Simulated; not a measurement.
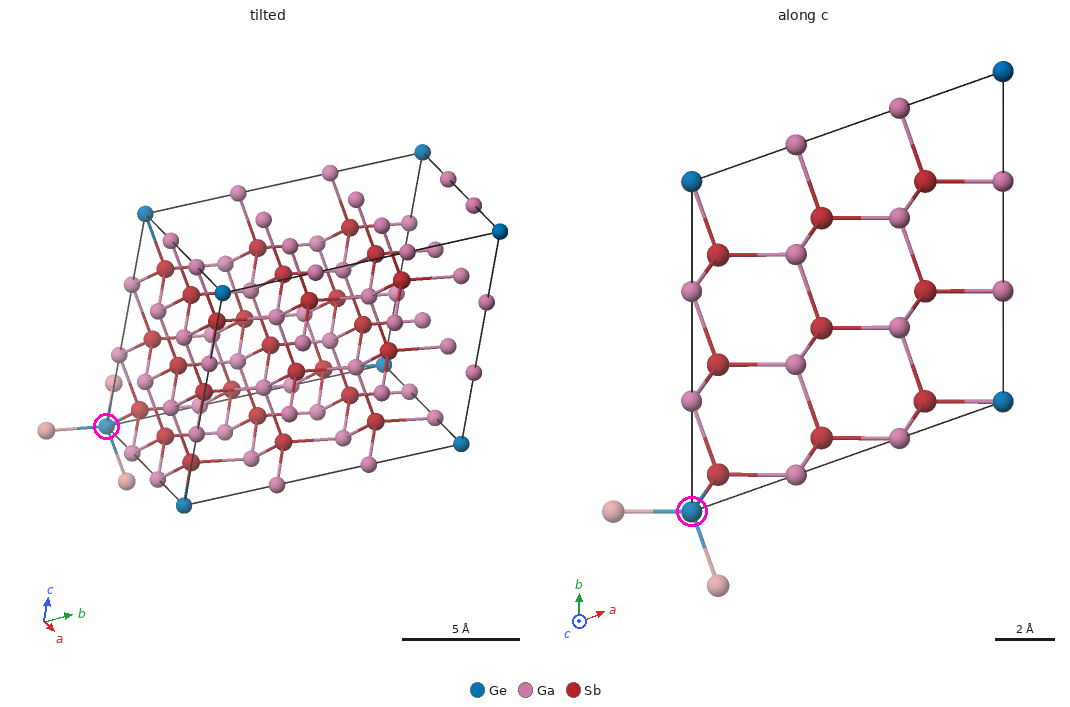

Ball-and-stick drawing of the structure, looking slightly off an axis and along the c axis. Thin lines show the simulation cell, with boundary atoms drawn in all their periodic places. The neighbours of the ringed atom that lie outside the box are added in fainter colours.

The composition is Ga26GeSb27.

Which atoms are bonded to Ga?

Answer. Four Sb in a tetrahedral arrangement at about 2.6 Å.

One atom is circled. What is it, and what surrounds it?

Answer. It is the only germanium atom in the cell, bonded to four Sb in a tetrahedral arrangement at about 2.7 Å.

Describe the connectivity.

Answer. The bonds build a three-dimensional framework.

The structure comes from a structure as deposited in the Crystallography Open Database, repeated into a supercell with a point defect put in. The atoms were relaxed in a fixed cell with the program, DFT, PBE, plane-wave PAW, scalar-relativistic.

Timing: a run of the calculation behind this (54 atoms in its input) took 4.2 min on 4 threads of Arm Neoverse V1, with a peak memory of 4.8 GiB. The host was shared, so the time is rough. The program was a development build.
